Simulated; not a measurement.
**Band-structure calculation, with input and output: BeSe**

- system: BeSe (F-43m, 2 atoms in the cell)
- method: DFT, PBE with spin-orbit coupling, plane waves, PAW

The structure derives from an entry of the Crystallography Open Database. The geometry comes from this level: r2SCAN.

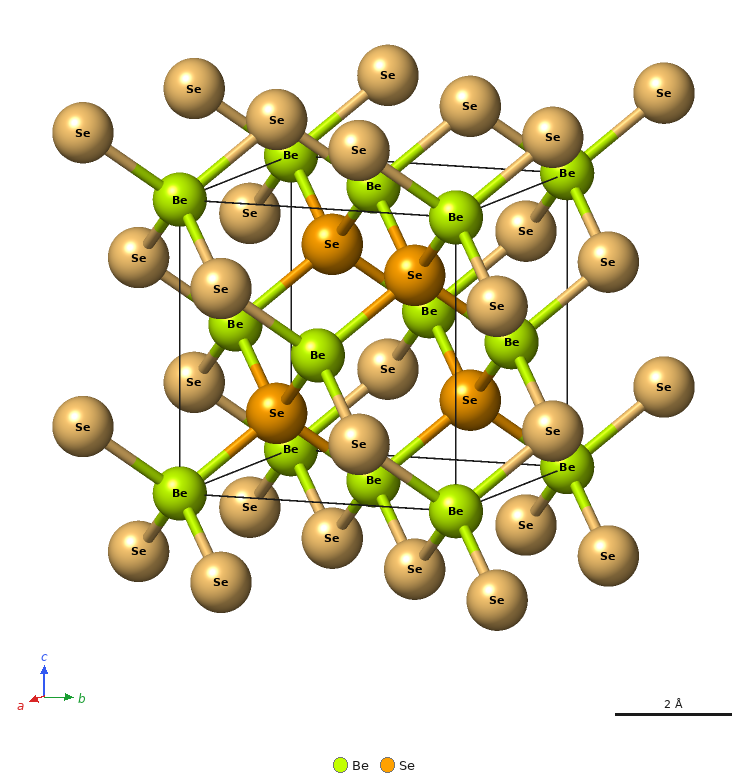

Figure 1. The structure as given in the input (ball-and-stick view of the cell 4 times as large as that of the calculation, set on its symmetry axes, seen slightly off an axis; neighbours outside the cell are drawn fainter).

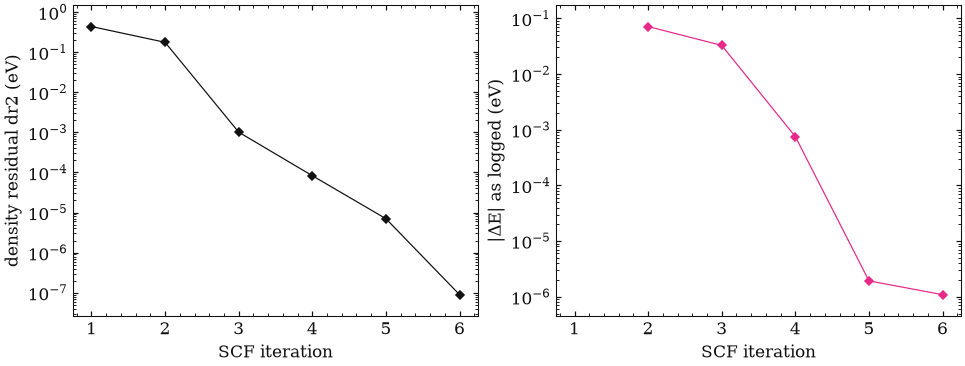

Figure 2. Convergence of the self-consistent field: density residual dr2 and size of the energy change against the SCF iteration. The residual falls at every step.

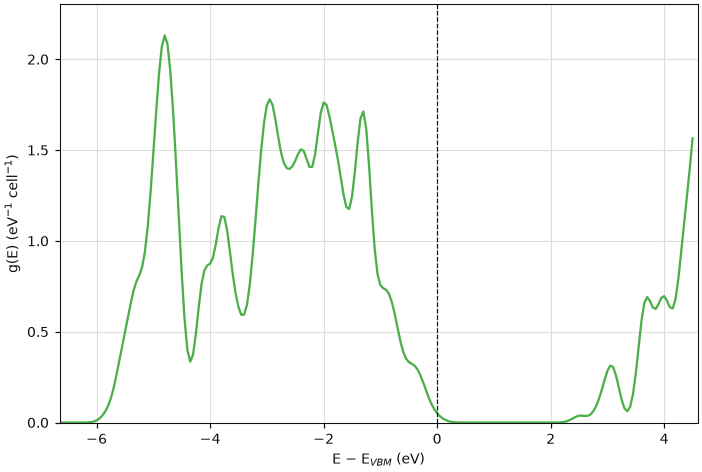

Figure 3. Density of states (the curve is built from the levels of the k mesh with Gaussians 0.3 eV wide, which also blur the band edges), with energies from the valence-band top. There is a gap of 2.51 eV on the k-point mesh. Small ripples come from the finite k-point mesh.

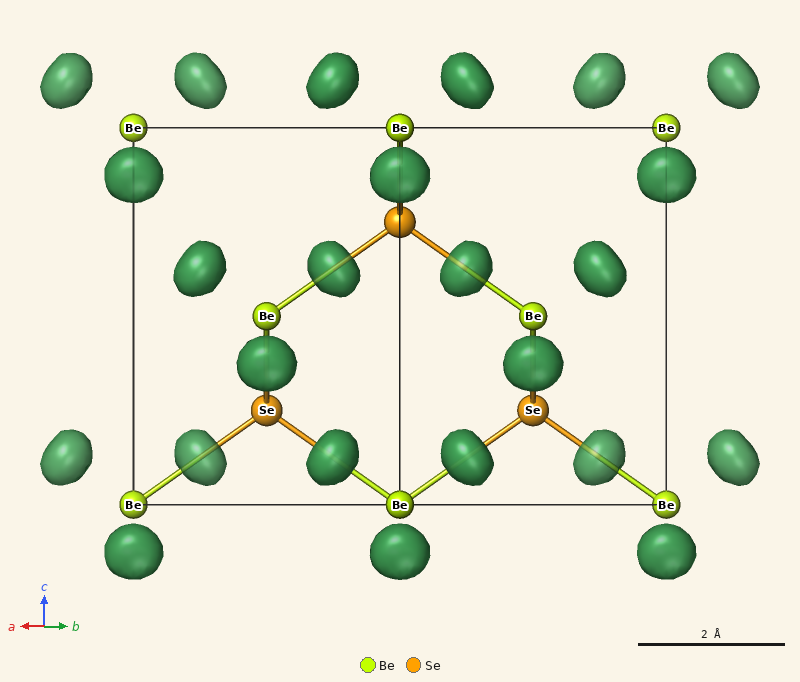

Figure 4. Isosurface of the ELF at 0.85 (green), seen along [110]. Only the valence region is drawn (cores and ρ < 0.01 e/Å³ removed). Sticks mark near contacts. The outline is the cell set on symmetry axes. Along the contacts the grid gives the following. The fields are those of the smooth PAW valence density.

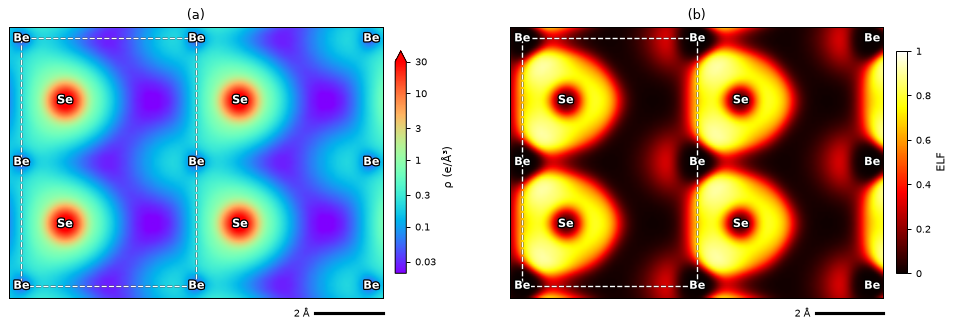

Figure 5. (a) valence charge density (pseudo); (b) electron localisation function on the (101) plane of the conventional cell. Atoms in the plane: Be and Se. Away from the nuclei the density in this plane falls to 0.02 e/Å³ at its lowest.

The input that produced these results follows, with the program's output.

**The input**
```yaml
crystal:
  lattice:
    - [0.0, 2.5810355896, 2.5810355896]
    - [2.5810355896, 0.0, 2.5810355896]
    - [2.5810355896, 2.5810355896, 0.0]
  atoms:
    - { symbol: Be, position: [0.0, 0.0, 0.0] }
    - { symbol: Se, position: [0.25, 0.25, 0.25] }
kpoints:
  mp_grid: { grid: [8, 8, 8] }
  band_path:
    path:
      - [0.0, 0.0, 0.0]
      - [-0.5, -0.5, 0.0]
      - [-0.375, -0.375, 0.25]
      - [-0.375, 0.0, 0.375]
      - [0.0, 0.0, 0.5]
      - [-0.5, -0.25, 0.25]
      - [0.0, 0.5, 0.5]
    npoints: 1
hamiltonian:
  xc: pbe
scf:
  occupations: { method: fixed }
  n_extra_bands: 8
magnetization:
  noncollinear: true
  spin_orbit: true
output:
  forces: true
  stress: true
  eigenvalues: true
  write_density: true
  write_potential: true
  elf: true
  volumetric_format: npy
```

Command:
```bash
dft run input.yaml --threads 2 --pin off --max-ram 2211MiB --backend cpu --events-out ev --progress --plain --runs-dir out
```

**What the program printed**
```
scf.n_extra_bands = 8 over 18 filled bands (N_el = 18.0): the run solves 26 bands
Engine: dft, aarch64-unknown-linux-gnu
Pseudopotentials: kind: paw_fr
Pseudopotential: Be, paw_fr, valence charge 2, recommended cutoff 420 eV (normal), Be.paw#standard-fr
Pseudopotential: Se, paw_fr, valence charge 16, recommended cutoff 420 eV (normal), Se.paw#standard-fr
Functional definition: PBE
  parameter kappa = 0.804
  parameter beta = 0.06672455060314922
  exchange = pbe_x(kappa = kappa, mu = beta*pi^2/3)
  correlation = pbe_c(beta = beta)
non-collinear run that drives no moment, with spin-orbit: no starting moment large enough to seed its density (crystal.atoms[].spin), no starting occupations that ask for one, no magnetisation constraint and no magnetic field, so the semilocal B_xc is pinned to zero
Crystal: 2 atoms, lattice volume = 34.388 Å³
Basis set: ecut = 420 eV, 645 PW (Γ), exchange–correlation on 50×50×50 points (8 copies of the dense FFT grid, shifted against one another)
Bands: 26, of which v1, the nominal top of the filled ones, is band 18 counted from 1 (17 counted from 0)
Symmetry: 24 space group operations + 24 with time reversal
Magnetic group: BNS 216.75 (UNI 1577), of the structure as read, at distance tolerance 3.3e-5 Å
k-points: 29 of 512 (time reversal used)
Projection manifold: j_resolved (fully-relativistic pseudo-atomic orbitals)
Non-local potential: Be, projectors of the file, l = 0: 2, l = 1: 4, l = 2: 2
Non-local potential: Se, projectors of the file, l = 0: 2, l = 1: 4, l = 2: 6, l = 3: 2
PAW form: soft (Blöchl's): semilocal exchange-correlation on the pseudo side does not see the compensation charge
PAW one-centre angular grid: Be, 110 points (default); XC on 64 Gauss nodes
PAW one-centre angular grid: Se, 590 points (default); XC on 96 Gauss nodes
Initial density: superposition of atomic densities (chi_scale 0.1, normalization cell, long waves kept (reshape's long-wave potential 0.00 eV rms))
Initial wavefunctions: pseudopotential atomic-orbital guess
Functional: x = pbe(κ = 0.804, μ = 0.2195149727645171), c = pbe(β = 0.06672455060314922)
SCF iter   1: F=—  HF=-5563.702162 eV  |F-HF|=—  |Δ(HF+E_count)|=         —  Δρ=3.61e-2  dr2=4.36e-1  dr2_m=0.00e0 (ungated)  ethr=3.10e-3  |M|=0.00e0 ∫|m|=0.00e0 μB  |m|>n=0.0e0 m-floor=0.0e0 τ_xc=0.0e0  β_m=0.30  ⟨swp⟩=5.9  Hψ=4427  notcnv=0  defer=103
preconditioner: auto → none  [insulator: Δε(μ)=2.607 eV  Ē_g=12.156 eV  n_scr=14 (ndim 8)  ℏωp=17.9 eV  f_vac=0.000  ε∞_Penn≈3.2]
SCF iter   2: F=—  HF=-5563.630866 eV  |F-HF|=—  |Δ(HF+E_count)|=   7.13e-2  Δρ=2.38e-2  dr2=1.76e-1  dr2_m=0.00e0 (ungated)  ethr=2.42e-3  |M|=0.00e0 ∫|m|=0.00e0 μB  |m|>n=0.0e0 m-floor=0.0e0 τ_xc=0.0e0  β_m=0.56  ⟨swp⟩=2.0  Hψ=1094  notcnv=0  defer=106
SCF iter   3: F=—  HF=-5563.598166 eV  |F-HF|=—  |Δ(HF+E_count)|=   3.27e-2  Δρ=2.35e-3  dr2=1.01e-3  dr2_m=0.00e0 (ungated)  ethr=9.80e-4  |M|=0.00e0 ∫|m|=0.00e0 μB  |m|>n=0.0e0 m-floor=0.0e0 τ_xc=0.0e0  β_m=0.66  ⟨swp⟩=2.7  Hψ=1012  notcnv=0  defer=108
SCF iter   4: F=—  HF=-5563.598918 eV  |F-HF|=—  |Δ(HF+E_count)|=   7.52e-4  Δρ=6.75e-4  dr2=8.29e-5  dr2_m=0.00e0 (ungated)  ethr=5.59e-6  |M|=0.00e0 ∫|m|=0.00e0 μB  |m|>n=0.0e0 m-floor=0.0e0 τ_xc=0.0e0  β_m=0.65  ⟨swp⟩=2.4  Hψ=1045  notcnv=0  defer=118
SCF iter   5: F=—  HF=-5563.598920 eV  |F-HF|=—  |Δ(HF+E_count)|=   1.93e-6  Δρ=1.36e-4  dr2=7.02e-6  dr2_m=0.00e0 (ungated)  ethr=4.60e-7  |M|=0.00e0 ∫|m|=0.00e0 μB  |m|>n=0.0e0 m-floor=0.0e0 τ_xc=0.0e0  β_m=0.62  ⟨swp⟩=2.1  Hψ=1387  notcnv=0  defer=116
SCF iter   6: F=-5563.598921 eV  HF=-5563.598921 eV  |F-HF|=9.16e-8  |Δ(HF+E_count)|=   1.09e-6  Δρ=1.93e-5  dr2=8.94e-8  dr2_m=0.00e0 (ungated)  ethr=5.56e-10  |M|=0.00e0 ∫|m|=0.00e0 μB  |m|>n=0.0e0 m-floor=0.0e0 τ_xc=0.0e0  ⟨swp⟩=12.1  Hψ=6419  notcnv=0
SCF 1 converged in 6 iterations: F = -5563.598921 eV  dr2 = 8.94e-8
  greatest PAW one-centre occupation: 0.999 electrons in one spin orbital (limit 2), on the Se atom at site 1 (counted from 0), in its partial waves of l = 2
NSCF: frozen V_eff on 7 k-points
SCF converged after 6 iterations
Magnetization: |M| = 0.0000 μB,  M = (+0.0000, +0.0000, +0.0000) μB
Absolute magnetization: 0.0000 μB (∫|m|)
  site 0: m = (+0.0000, +0.0000, +0.0000) μB, |m| = 0.0000 μB  (R = 0.92 Å)
  site 1: m = (+0.0000, +0.0000, +0.0000) μB, |m| = 0.0000 μB  (R = 0.92 Å)
Free energy (F): -5563.598921 eV
Harris-Foulkes:  -5563.598921 eV  (|F-HF|=9.16e-8)
Internal energy: -5563.598921 eV  (E = F + TS)
E sigma→0 (E₀):  -5563.598921 eV
Fermi energy:    6.980795 eV
--- Per-component energies (eV) ---
  E_band       = -385.288011
  E_kinetic    = 139.089950
  E_local      = -2532.074902  (includes V_loc(G=0)·N_el)
  E_nonlocal   = -591.633640
  E_hartree    = 1250.118654
  E_xc         = -124.056584
  E_vxc        = -119.157667  (∫ρ·V_xc dr)
  E_paw        = -1970.820631  (= ΣΔE_a)
  E_vpaw       = 218.259363  (= ΣTr[D̂ρ^β])
  E_aug_tail   = -0.000524  (compensation charges beyond the density's cutoff)
  E_ewald      = -1734.221242
  E_smearing   = -0.000000  (= −TS)
  E_closure    = -0.000000  (closes the sum)
  Σ components = -5563.598921   (vs F -5563.598921, Δ=0.00e0)
--- Forces (eV/Å), atoms counted from 1 ---
  atom   1  Be     0.00000000     0.00000000    -0.00000000
  atom   2  Se    -0.00000000    -0.00000000     0.00000000
  max |Σ_I F_I| component: 3.36e-16 eV/Å
--- Stress (GPa, compression-positive) ---
        0.704878      -0.000000      -0.000000
       -0.000000       0.704878       0.000000
        0.000000       0.000000       0.704878
  P = ⅓ Tr σ = 0.7049 GPa (7.049 kbar)
--- Band table (eV; the first three rows and the last of 29) ---
  k-point 0: bands = ["-40.3478", "-40.3478", "-40.3478", "-40.3478", "-39.4572", "-39.4572", "-39.4535", "-39.4535", "-39.4535", "-39.4535", "-6.8914", "-6.8914", "6.5430", "6.5430", "6.9808", "6.9808", "6.9808", "6.9808", "11.1288", "11.1288", "11.8480", "11.8480", "11.8694", "11.8694", "11.8694", "11.8694"]
  k-point 1: bands = ["-40.3478", "-40.3478", "-40.3477", "-40.3477", "-39.4571", "-39.4571", "-39.4535", "-39.4535", "-39.4534", "-39.4534", "-6.7406", "-6.7406", "5.5066", "5.5066", "6.5180", "6.5180", "6.7674", "6.7675", "11.3762", "11.3762", "12.1908", "12.1908", "12.2179", "12.2211", "12.9413", "12.9413"]
  k-point 2: bands = ["-40.3478", "-40.3477", "-40.3474", "-40.3474", "-39.4568", "-39.4568", "-39.4536", "-39.4536", "-39.4532", "-39.4531", "-6.3309", "-6.3309", "3.4652", "3.4652", "6.0967", "6.0967", "6.3501", "6.3504", "11.2943", "11.2943", "12.7283", "12.7283", "12.7642", "12.7693", "15.1121", "15.1121"]
  k-point 28: bands = ["-40.3473", "-40.3473", "-40.3472", "-40.3471", "-39.4562", "-39.4561", "-39.4531", "-39.4530", "-39.4530", "-39.4530", "-5.0922", "-5.0922", "2.3900", "2.5475", "2.9799", "3.1757", "3.6051", "3.6187", "12.9736", "12.9774", "13.9375", "13.9384", "14.2241", "14.2299", "14.7453", "14.8731"]
```

**File rho_z.tsv**
```
# z_ang	rho[e/angstrom^3]	m_x[e/angstrom^3]	m_y[e/angstrom^3]	m_z[e/angstrom^3]	m_norm[e/angstrom^3]
# format = dft-planar-average/11
# lattice	0.000000000	2.581035590	2.581035590
# lattice	2.581035590	0.000000000	2.581035590
# lattice	2.581035590	2.581035590	0.000000000
# sites	2
# site	4	0.000000000	0.000000000	0.000000000
# site	34	1.290517795	1.290517795	1.290517795
0.000000	2.882762e-1	0.000000e0	0.000000e0	0.000000e0	0.000000e0
0.146005	3.761717e-1	0.000000e0	0.000000e0	0.000000e0	0.000000e0
0.292011	5.227794e-1	0.000000e0	0.000000e0	0.000000e0	0.000000e0
0.438016	7.683695e-1	0.000000e0	0.000000e0	0.000000e0	0.000000e0
0.584022	1.129228e0	0.000000e0	0.000000e0	0.000000e0	0.000000e0
0.730027	1.520327e0	0.000000e0	0.000000e0	0.000000e0	0.000000e0
0.876033	1.742892e0	0.000000e0	0.000000e0	0.000000e0	0.000000e0
1.022038	1.643576e0	0.000000e0	0.000000e0	0.000000e0	0.000000e0
1.168043	1.282854e0	0.000000e0	0.000000e0	0.000000e0	0.000000e0
1.314049	8.687627e-1	0.000000e0	0.000000e0	0.000000e0	0.000000e0
1.460054	5.547272e-1	0.000000e0	0.000000e0	0.000000e0	0.000000e0
1.606060	3.653522e-1	0.000000e0	0.000000e0	0.000000e0	0.000000e0
1.752065	2.618073e-1	0.000000e0	0.000000e0	0.000000e0	0.000000e0
1.898070	2.040881e-1	0.000000e0	0.000000e0	0.000000e0	0.000000e0
2.044076	1.671043e-1	0.000000e0	0.000000e0	0.000000e0	0.000000e0
2.190081	1.397945e-1	0.000000e0	0.000000e0	0.000000e0	0.000000e0
2.336087	1.202591e-1	0.000000e0	0.000000e0	0.000000e0	0.000000e0
2.482092	1.085210e-1	0.000000e0	0.000000e0	0.000000e0	0.000000e0
2.628098	1.035446e-1	0.000000e0	0.000000e0	0.000000e0	0.000000e0
2.774103	1.051434e-1	0.000000e0	0.000000e0	0.000000e0	0.000000e0
2.920108	1.136181e-1	0.000000e0	0.000000e0	0.000000e0	0.000000e0
3.066114	1.290831e-1	0.000000e0	0.000000e0	0.000000e0	0.000000e0
3.212119	1.529567e-1	0.000000e0	0.000000e0	0.000000e0	0.000000e0
3.358125	1.865029e-1	0.000000e0	0.000000e0	0.000000e0	0.000000e0
3.504130	2.300682e-1	0.000000e0	0.000000e0	0.000000e0	0.000000e0
```

**File v_z.tsv**
```
# z_ang	v_es[eV]	v_tot[eV]	b_x[eV]	b_y[eV]	b_z[eV]
# format = dft-planar-average/11
# xc	pbe
# density_cutoff_ev	1680
# datasets	Be=:simpson_from_first_knot:soft	Se=:simpson_from_first_knot:soft
# lattice	0.000000000	2.581035590	2.581035590
# lattice	2.581035590	0.000000000	2.581035590
# lattice	2.581035590	2.581035590	0.000000000
# sites	2
# site	4	0.000000000	0.000000000	0.000000000
# site	34	1.290517795	1.290517795	1.290517795
0.000000	5.833748e-1	-9.914979e0	0.000000e0	0.000000e0	0.000000e0
0.146005	-1.754837e-1	-1.115214e1	0.000000e0	0.000000e0	0.000000e0
0.292011	-1.922224e-1	-1.152845e1	0.000000e0	0.000000e0	0.000000e0
0.438016	3.328199e-1	-1.126864e1	0.000000e0	0.000000e0	0.000000e0
0.584022	1.141196e0	-1.064854e1	0.000000e0	0.000000e0	0.000000e0
0.730027	2.007687e0	-9.893911e0	0.000000e0	0.000000e0	0.000000e0
0.876033	2.727571e0	-9.153632e0	0.000000e0	0.000000e0	0.000000e0
1.022038	3.251024e0	-8.410534e0	0.000000e0	0.000000e0	0.000000e0
1.168043	3.710832e0	-7.550640e0	0.000000e0	0.000000e0	0.000000e0
1.314049	4.179627e0	-6.546945e0	0.000000e0	0.000000e0	0.000000e0
1.460054	4.719580e0	-5.389374e0	0.000000e0	0.000000e0	0.000000e0
1.606060	5.438726e0	-4.052813e0	0.000000e0	0.000000e0	0.000000e0
1.752065	6.444379e0	-2.465608e0	0.000000e0	0.000000e0	0.000000e0
1.898070	7.688770e0	-6.786667e-1	0.000000e0	0.000000e0	0.000000e0
2.044076	8.865752e0	9.827581e-1	0.000000e0	0.000000e0	0.000000e0
2.190081	9.618708e0	2.138519e0	0.000000e0	0.000000e0	0.000000e0
2.336087	9.899884e0	2.691427e0	0.000000e0	0.000000e0	0.000000e0
2.482092	9.845668e0	2.754314e0	0.000000e0	0.000000e0	0.000000e0
2.628098	9.520476e0	2.407685e0	0.000000e0	0.000000e0	0.000000e0
2.774103	8.918878e0	1.640856e0	0.000000e0	0.000000e0	0.000000e0
2.920108	7.947808e0	3.901790e-1	0.000000e0	0.000000e0	0.000000e0
3.066114	6.657071e0	-1.282568e0	0.000000e0	0.000000e0	0.000000e0
3.212119	5.206499e0	-3.292278e0	0.000000e0	0.000000e0	0.000000e0
3.358125	3.641099e0	-5.563125e0	0.000000e0	0.000000e0	0.000000e0
3.504130	1.990262e0	-7.909969e0	0.000000e0	0.000000e0	0.000000e0
```

**Results in brief**

```tsv
quantity	value
outcome	converged
space group (tolerance 0.01 Å)	F-43m (216)
electrons treated	18
free energy	−5563.5989 eV
Fermi energy	6.981 eV
gap on the k-point mesh	2.51 eV
net moment of the cell	0.00 μB
integrated absolute moment	0.00 μB
pressure	0.70 GPa
largest force (length of the vector)	under 0.001 eV/Å
hardware	2 threads of Arm Neoverse V1, 24 GiB of memory available, shared host
wall time	5.1 s (CPU time 9.2 s)
peak memory	0.39 GiB
```
